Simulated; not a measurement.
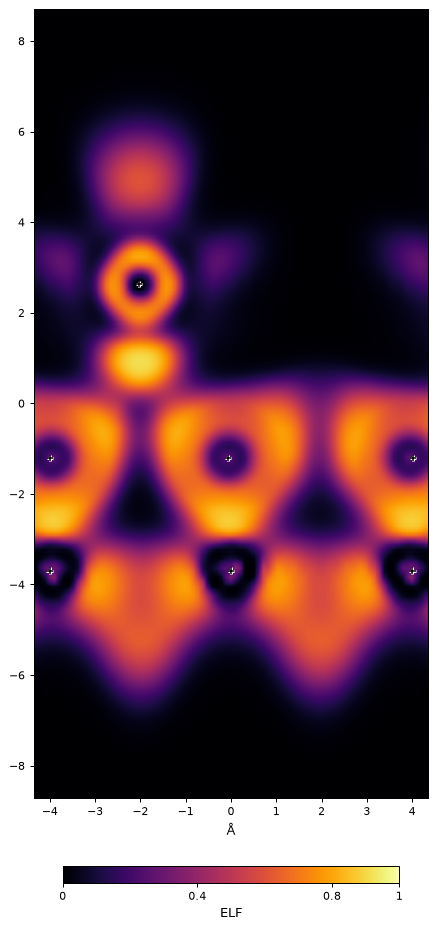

The electron localisation function on a plane through atoms (crosses mark nuclei in the plane).

These are results of DFT PBE+D3(BJ), scalar-relativistic, plane waves, PAW, not measurements.

Candidates:
A. TaAl₈As₈Cl₅ (slab), a = 8.01 Å, b = 8.01 Å, c = 26.05 Å, α = 90.00°, β = 90.00°, γ = 120.00°. Relaxed with some atoms held in place (force components of up to 0.7 eV/Å remain on those).
B. AlAs (slab), a = 8.01 Å, b = 8.01 Å, c = 20.09 Å, α = 90.00°, β = 90.00°, γ = 120.00°. Relaxed with some atoms held in place (force components of up to 0.7 eV/Å remain on those).

Which system is this?

Candidate A: TaAl₈As₈Cl₅ on the (010) plane of the calculation cell, a cut from vacuum to vacuum, which holds Al, As and Ta.

Of two timed runs behind this (PBE+D3(BJ) relaxation), the shorter needed 18 s of wall time and the longer 5 min, on 4 threads of Arm Neoverse V1 or Intel Xeon 6975P-C (Granite Rapids). Shared hosts; development build.
